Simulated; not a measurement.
# Single-point calculation, with input and output: Ti3O5

- system: Ti3O5 (Cmcm, 16 atoms in the cell)
- method: DFT, PBE, PAW, plane waves, scalar-relativistic, no spin polarisation

The structure derives from an entry of the Crystallography Open Database. It belongs to a series of runs on one base structure; here: default SCF settings. Figures and captions count atoms from 1; the log counts them from 0 in places.

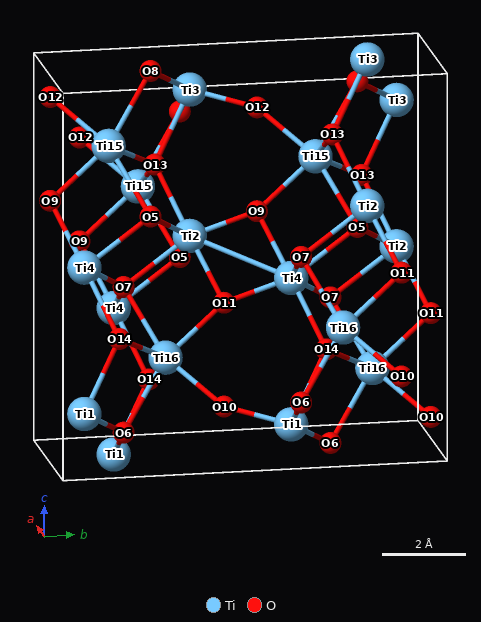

Fig. 1: The structure as given in the input (ball-and-stick view of the cell 2 times as large as that of the calculation, set on its symmetry axes, seen at an oblique angle; atoms are numbered from 1 in the order of the input). Near neighbours in the crystal (not all of them lie inside the picture): Ti has 6 O at 1.74 to 2.03 Å and 1 Ti at 2.77 Å; O has 4 Ti at 1.97 to 2.10 Å; O has 3 Ti at 1.74 to 1.94 Å; Ti has 6 O at 1.94 to 2.10 Å.

### The input
```yaml
crystal:
  lattice:
    - [1.8735, -4.7325, 0.0]
    - [1.8735, 4.7325, 0.0]
    - [0.0, 0.0, 9.715]
  atoms:
    - { symbol: Ti, position: [0.868, 0.132, 0.061] }
    - { symbol: Ti, position: [0.132, 0.868, 0.561] }
    - { symbol: Ti, position: [0.132, 0.868, 0.939] }
    - { symbol: Ti, position: [0.868, 0.132, 0.439] }
    - { symbol: O, position: [0.696, 0.304, 0.562] }
    - { symbol: O, position: [0.304, 0.696, 0.062] }
    - { symbol: O, position: [0.304, 0.696, 0.438] }
    - { symbol: O, position: [0.696, 0.304, 0.938] }
    - { symbol: O, position: [0.957, 0.043, 0.616] }
    - { symbol: O, position: [0.043, 0.957, 0.116] }
    - { symbol: O, position: [0.043, 0.957, 0.384] }
    - { symbol: O, position: [0.957, 0.043, 0.884] }
    - { symbol: O, position: [0.223, 0.777, 0.75] }
    - { symbol: O, position: [0.777, 0.223, 0.25] }
    - { symbol: Ti, position: [0.805, 0.195, 0.75] }
    - { symbol: Ti, position: [0.195, 0.805, 0.25] }
hamiltonian:
  xc: pbe
  pseudopotentials: { kind: paw }
basis:
  ecutwfc: 420
kpoints:
  mp_grid: { grid: [4, 4, 2] }
scf:
  occupations: { method: fermi_dirac, width: 0.03 }
  lower_state_search: "off"
output:
  forces: true
  stress: true
  write_density: true
  write_potential: true
  elf: true
  volumetric_format: npy
```

Run on 2 threads of Arm Neoverse V2, 24 GiB of memory available, shared host.

Command:
```bash
dft run input.yaml --threads 2 --pin off --max-ram 5120MiB --backend cpu --events-out ev --progress --plain --runs-dir out
```

### Output
```
Engine: dft, aarch64-unknown-linux-gnu
Pseudopotentials: kind: paw
Pseudopotential: Ti, paw, valence charge 12, recommended cutoff 420 eV (normal), Ti.paw
Pseudopotential: O, paw, valence charge 6, recommended cutoff 420 eV (normal), O.paw
Functional definition: PBE
  parameter kappa = 0.804
  parameter beta = 0.06672455060314922
  exchange = pbe_x(kappa = kappa, mu = beta*pi^2/3)
  correlation = pbe_c(beta = beta)
Crystal: 16 atoms, lattice volume = 172.273 Å³
Basis set: ecut = 420 eV, 3409 PW (Γ), exchange–correlation on 72×72×144 points (8 copies of the dense FFT grid, shifted against one another)
Bands: 82, of which v1, the nominal top of the filled ones, is band 66 counted from 1 (65 counted from 0)
Symmetry: 8 space group operations
Space group: Cmcm (ITA 63), of the structure as read, at distance tolerance 5.6e-5 Å
k-points: 14 of 32
Non-local potential: Ti, projectors of the file, l = 0: 3, l = 1: 2, l = 2: 3, l = 3: 1
Non-local potential: O, projectors of the file, l = 0: 2, l = 1: 2, l = 2: 1
PAW form: soft (Blöchl's): semilocal exchange-correlation on the pseudo side does not see the compensation charge
PAW one-centre angular grid: Ti, 590 points (default); XC on 64 Gauss nodes
PAW one-centre angular grid: O, 110 points (default); XC on 64 Gauss nodes
Initial density: superposition of atomic densities (neutral atoms: chi_scale 0, normalization atom), corrected by the library's trained network
Initial wavefunctions: pseudopotential atomic-orbital guess
Functional: x = pbe(κ = 0.804, μ = 0.2195149727645171), c = pbe(β = 0.06672455060314922)
SCF iter   1: F=—  HF=-20692.398378 eV  |F-HF|=—  |Δ(HF+E_count)|=         —  Δρ=1.11e-2  dr2=1.03e-1  ethr=1.77e-3  ⟨swp⟩=5.1  Hψ=4345  notcnv=0
preconditioner: auto → LDOS  [metal: Δε(μ)=0.019 eV  Ē_g=10.463 eV  σ=0.030 eV  W_gap=0.16  n_scr=46 (ndim 8)  ℏωp=25.9 eV  f_vac=0.100  D(μ)=14.04/eV (n_scr^D=172)  β→1.0]
SCF iter   2: F=—  HF=-20692.395870 eV  |F-HF|=—  |Δ(HF+E_count)|=   2.51e-3  Δρ=7.29e-3  dr2=5.15e-2  ethr=7.83e-5  ⟨swp⟩=2.1  Hψ=2378  notcnv=0  defer=53
SCF iter   3: F=—  HF=-20692.381492 eV  |F-HF|=—  |Δ(HF+E_count)|=   1.44e-2  Δρ=1.74e-3  dr2=5.59e-3  ethr=3.90e-5  ⟨swp⟩=2.1  Hψ=2101  notcnv=0  defer=53
SCF iter   4: F=—  HF=-20692.381194 eV  |F-HF|=—  |Δ(HF+E_count)|=   2.98e-4  Δρ=6.80e-4  dr2=1.19e-3  ethr=4.24e-6  ⟨swp⟩=2.0  Hψ=1438  notcnv=0  defer=53
SCF iter   5: F=—  HF=-20692.381148 eV  |F-HF|=—  |Δ(HF+E_count)|=   4.63e-5  Δρ=2.65e-4  dr2=1.63e-4  ethr=9.00e-7  ⟨swp⟩=2.2  Hψ=1280  notcnv=0  defer=53
SCF iter   6: F=—  HF=-20692.381149 eV  |F-HF|=—  |Δ(HF+E_count)|=   7.05e-7  Δρ=1.09e-4  dr2=2.02e-5  ethr=1.23e-7  ⟨swp⟩=2.0  Hψ=1496  notcnv=0  defer=53
SCF iter   7: F=—  HF=-20692.381402 eV  |F-HF|=—  |Δ(HF+E_count)|=   2.53e-4  Δρ=1.65e-5  dr2=4.29e-7  ethr=1.53e-8  ⟨swp⟩=2.1  Hψ=1603  notcnv=0  defer=53
SCF iter   8: F=—  HF=-20692.381403 eV  |F-HF|=—  |Δ(HF+E_count)|=   5.73e-7  Δρ=7.84e-6  dr2=1.56e-7  ethr=7.58e-11  ⟨swp⟩=15.8  Hψ=7767  notcnv=0
SCF iter   9: F=-20692.381403 eV  HF=-20692.381403 eV  |F-HF|=3.42e-9  |Δ(HF+E_count)|=   4.73e-8  Δρ=2.17e-6  dr2=1.14e-8  ethr=7.58e-11  ⟨swp⟩=9.1  Hψ=7069  notcnv=0
SCF 1 converged in 9 iterations: F = -20692.381403 eV  dr2 = 1.14e-8
  greatest PAW one-centre occupation: 0.999 electrons in one spin orbital (limit 2), on the Ti atom at site 3 (counted from 0), in its partial waves of l = 0
```

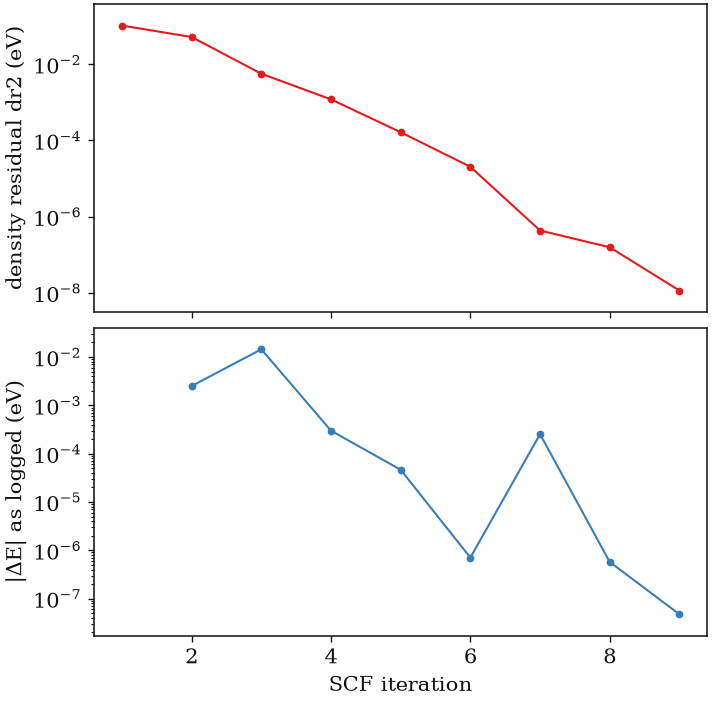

Fig. 2: Convergence of the self-consistent field: density residual dr2 and size of the energy change against the SCF iteration. The residual falls at every step.

```
SCF converged after 9 iterations
Free energy (F): -20692.381403 eV
Harris-Foulkes:  -20692.381403 eV  (|F-HF|=3.42e-9)
Internal energy: -20692.336844 eV  (E = F + TS)
E sigma→0 (E₀):  -20692.359123 eV
Entropy (-TS):   -0.044559 eV (-2.785 meV/atom)
Fermi energy:    12.822618 eV
--- Per-component energies (eV) ---
  E_band       = -1079.103359
  E_kinetic    = 3434.052564
  E_local      = -9753.792502  (includes V_loc(G=0)·N_el)
  E_nonlocal   = 516.751630
  E_hartree    = 3898.115907
  E_xc         = -1337.360008
  E_vxc        = -1693.246549  (∫ρ·V_xc dr)
  E_paw        = -7866.339868  (= ΣΔE_a)
  E_vpaw       = -1379.131273  (= ΣTr[D̂ρ^β])
  E_aug_tail   = 0.025988  (compensation charges beyond the density's cutoff)
  E_ewald      = -9583.790555
  E_smearing   = -0.044559  (= −TS)
  E_closure    = -0.000000  (closes the sum)
  Σ components = -20692.381403   (vs F -20692.381403, Δ=0.00e0)
--- Forces (eV/Å), atoms counted from 1 ---
  atom   1  Ti     0.00000000     3.29235263     0.44044426
  atom   2  Ti    -0.00000000    -3.29235263     0.44044426
  atom   3  Ti    -0.00000000    -3.29235263    -0.44044426
  atom   4  Ti     0.00000000     3.29235263    -0.44044426
  atom   5  O      0.00000000     1.62776747     0.62670612
  atom   6  O     -0.00000000    -1.62776747     0.62670612
  atom   7  O     -0.00000000    -1.62776747    -0.62670612
  atom   8  O      0.00000000     1.62776747    -0.62670612
  atom   9  O     -0.00000000     2.18024199     2.52593498
  atom  10  O      0.00000000    -2.18024199     2.52593498
  atom  11  O      0.00000000    -2.18024199    -2.52593498
  atom  12  O     -0.00000000     2.18024199    -2.52593498
  atom  13  O      0.00000000    -0.37862152     0.00000000
  atom  14  O     -0.00000000     0.37862152     0.00000000
  atom  15  Ti    -0.00000000     0.90084914     0.00000000
  atom  16  Ti     0.00000000    -0.90084914     0.00000000
  max |Σ_I F_I| component: 7.77e-16 eV/Å
--- Stress (GPa, compression-positive) ---
        9.816906       0.000000      -0.000000
        0.000000      37.485809      -0.000000
       -0.000000      -0.000000      26.315868
  P = ⅓ Tr σ = 24.5395 GPa (245.395 kbar)
--- Band table (eV; the first three rows and the last of 14) ---
  k-point 0: bands = ["-45.9550", "-45.9493", "-45.8771", "-45.8748", "-45.7462", "-45.7427", "-22.8814", "-22.8512", "-22.4551", "-22.4271", "-22.3305", "-22.2833", "-22.2766", "-22.2640", "-22.1831", "-22.1659", "-22.1434", "-22.1422", "-22.1349", "-22.1323", "-22.1001", "-21.9757", "-21.9372", "-21.9309", "-8.9675", "-8.4131", "-7.9246", "-7.7146", "-7.6169", "-7.5684", "-7.3509", "-7.3007", "-7.2579", "-7.2400", "4.2773", "4.3376", "4.7931", "4.8397", "4.9634", "5.0914", "5.2125", "5.2126", "5.3381", "5.3524", "5.6011", "5.6016", "5.6791", "6.0120", "6.1705", "6.1901", "6.3113", "6.4300", "6.7169", "6.8279", "7.2630", "7.5019", "7.5250", "7.6698", "7.7246", "7.9021", "8.0307", "8.2230", "8.5154", "8.6069", "12.2844", "12.4008", "12.8121", "12.9023", "13.2336", "13.3115", "13.3581", "13.4636", "13.7142", "13.7328", "13.7439", "14.0126", "14.0146", "14.5495", "14.7877", "14.8526", "14.9976", "15.0147"]
  k-point 1: bands = ["-45.9522", "-45.9522", "-45.8759", "-45.8759", "-45.7444", "-45.7444", "-22.8664", "-22.8664", "-22.4417", "-22.4417", "-22.3392", "-22.3392", "-22.2285", "-22.2285", "-22.1758", "-22.1758", "-22.1526", "-22.1526", "-22.1365", "-22.1365", "-22.0327", "-22.0327", "-21.9340", "-21.9340", "-8.7529", "-8.7529", "-7.7594", "-7.7594", "-7.5455", "-7.5455", "-7.3439", "-7.3439", "-7.2747", "-7.2747", "4.4026", "4.4026", "4.7050", "4.7050", "4.8665", "4.8665", "5.1049", "5.1049", "5.4943", "5.4943", "5.7785", "5.7785", "5.7941", "5.7941", "6.1973", "6.1973", "6.2796", "6.2796", "6.9614", "6.9614", "7.4264", "7.4264", "7.5605", "7.5605", "7.9286", "7.9286", "8.1575", "8.1575", "8.2684", "8.2684", "12.3180", "12.3180", "12.9858", "12.9858", "13.1170", "13.1170", "13.4978", "13.4978", "13.5001", "13.5001", "13.9996", "13.9996", "14.3183", "14.3183", "14.9260", "14.9260", "15.0281", "15.0281"]
  k-point 2: bands = ["-45.9471", "-45.9430", "-45.8805", "-45.8785", "-45.7455", "-45.7426", "-22.8560", "-22.8284", "-22.5027", "-22.4779", "-22.3473", "-22.3178", "-22.2756", "-22.2637", "-22.2374", "-22.2126", "-22.1986", "-22.1585", "-22.1250", "-22.0996", "-22.0633", "-21.9872", "-21.9656", "-21.9447", "-8.6567", "-8.1286", "-7.7407", "-7.6997", "-7.5739", "-7.4312", "-7.3513", "-7.3107", "-7.1546", "-7.1306", "4.1953", "4.3238", "4.3311", "4.8522", "4.8757", "4.9787", "5.0341", "5.1951", "5.3183", "5.3397", "5.3471", "5.5376", "5.6962", "5.7716", "6.0125", "6.1003", "6.2678", "6.7192", "6.9632", "6.9828", "7.0746", "7.1381", "7.2849", "7.5318", "7.7305", "7.8864", "7.9767", "8.1742", "8.4223", "8.5029", "12.7345", "12.7560", "12.8702", "13.0398", "13.1182", "13.1283", "13.3718", "13.4992", "13.5382", "13.5980", "13.6667", "13.7603", "14.0237", "14.0692", "14.1322", "14.1917", "14.3645", "14.4223"]
  k-point 13: bands = ["-45.9284", "-45.9284", "-45.8997", "-45.8997", "-45.7446", "-45.7446", "-22.7673", "-22.7673", "-22.6085", "-22.6085", "-22.3129", "-22.3129", "-22.2406", "-22.2406", "-22.2118", "-22.2118", "-22.1029", "-22.1029", "-22.0951", "-22.0951", "-22.0418", "-22.0418", "-21.9315", "-21.9315", "-8.2791", "-8.2791", "-7.9216", "-7.9216", "-7.8658", "-7.8658", "-7.3657", "-7.3657", "-7.2606", "-7.2606", "4.2775", "4.2775", "4.5202", "4.5202", "4.8933", "4.8933", "4.9672", "4.9672", "5.5152", "5.5152", "5.9077", "5.9077", "6.0841", "6.0841", "6.4741", "6.4741", "6.7073", "6.7073", "6.9412", "6.9412", "6.9976", "6.9976", "7.6337", "7.6337", "7.6930", "7.6930", "8.0077", "8.0077", "8.1627", "8.1627", "12.4240", "12.4240", "13.0115", "13.0115", "13.2585", "13.2585", "13.4772", "13.4772", "13.6722", "13.6722", "13.9307", "13.9307", "13.9905", "13.9905", "14.6747", "14.6747", "14.8760", "14.8760"]
```

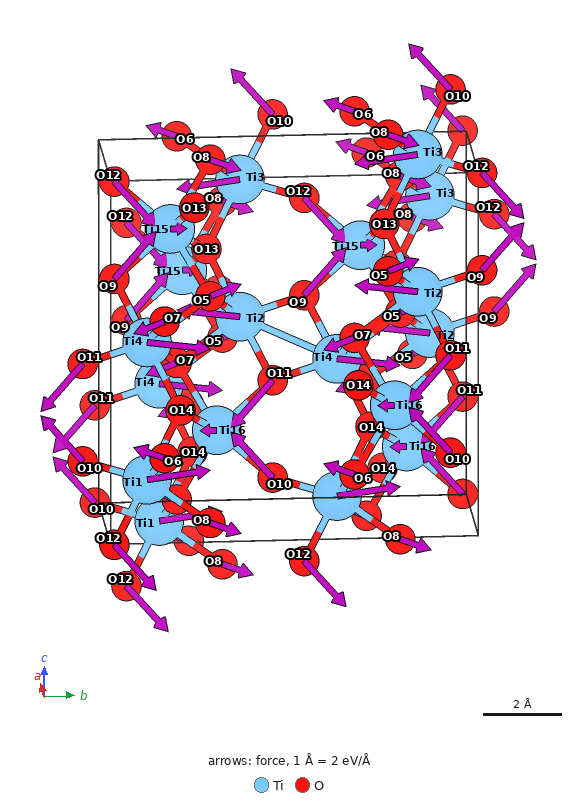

Fig. 3: Forces on the atoms as pink arrows (ball-and-stick view of the cell 2 times as large as that of the calculation, set on its symmetry axes, seen at an oblique angle; bonded neighbours outside the cell are drawn too; atoms are numbered from 1 in the order of the input). The largest act on O9, O10, O11, O12 (3.34 eV/Å); Ti1, Ti2, Ti3, Ti4 (3.32 eV/Å); O5, O6, O7, O8 (1.74 eV/Å). The geometry is not a stationary point of this energy.

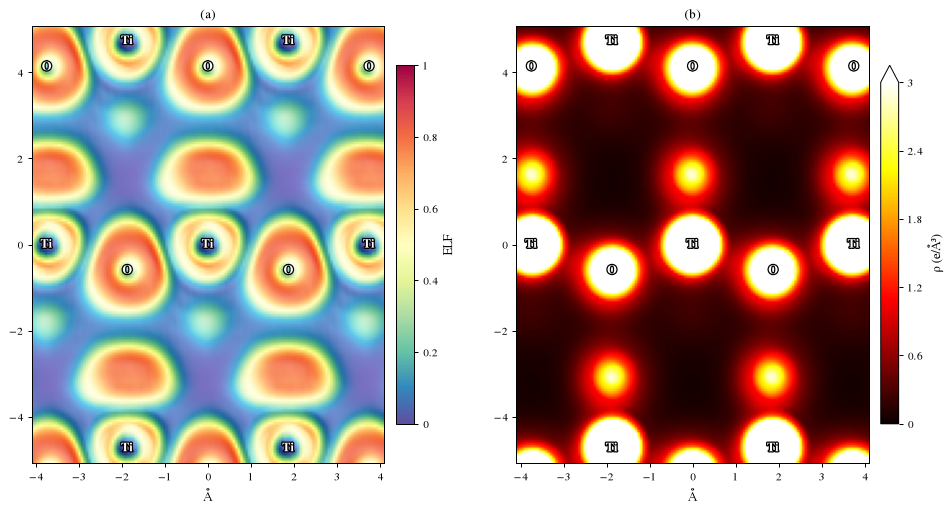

Fig. 4: (a) electron localisation function; (b) valence charge density (pseudo) on the (001) plane of the conventional cell. Atoms in the plane: Ti and O. Ti–O (1.97 Å): the density is about 0.67 e/Å³ at the midpoint; the ELF is about 0.20 at the midpoint (no shared pair; the contact is polar). Away from the nuclei the density in this plane falls to 0.02 e/Å³ at its lowest. The strong features right at Ti lie inside the PAW spheres (semicore, d or f shells) and say nothing about bonding. The fields are those of the smooth PAW valence density.

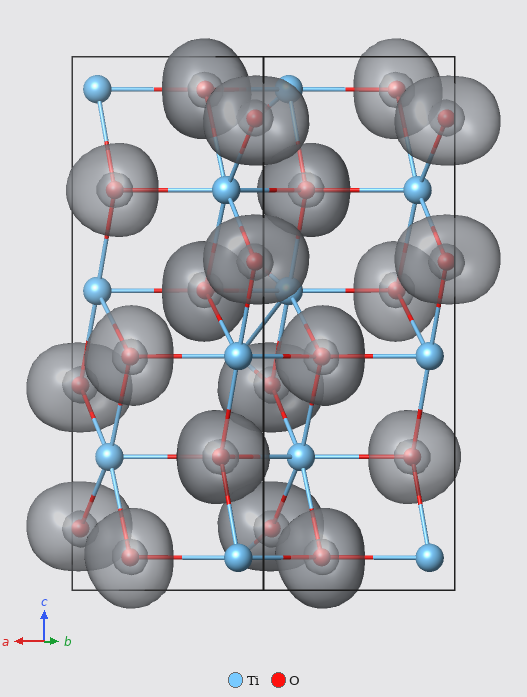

Fig. 5: Isosurface of the ELF at 0.65 (grey), seen along [110]. Only the valence region is drawn (cores and ρ < 0.01 e/Å³ removed). Sticks mark near contacts. The outline is the cell set on symmetry axes. Values along some short contacts: Ti–O (1.74 Å): the ELF is about 0.25 at the midpoint; no shared pair; the contact is polar. Ti–Ti (2.77 Å): the ELF is about 0.15 at the midpoint (no localised pair between them).

### Results in brief

```tsv
quantity	value
outcome	converged
space group (tolerance 0.01 Å)	Cmcm (63)
electrons treated	132
free energy	−20692.3814 eV
Fermi energy	12.823 eV
pressure	24.54 GPa
largest force (length of the vector)	3.337 eV/Å
wall time	11 s (CPU time 22 s)
peak memory	0.59 GiB
```
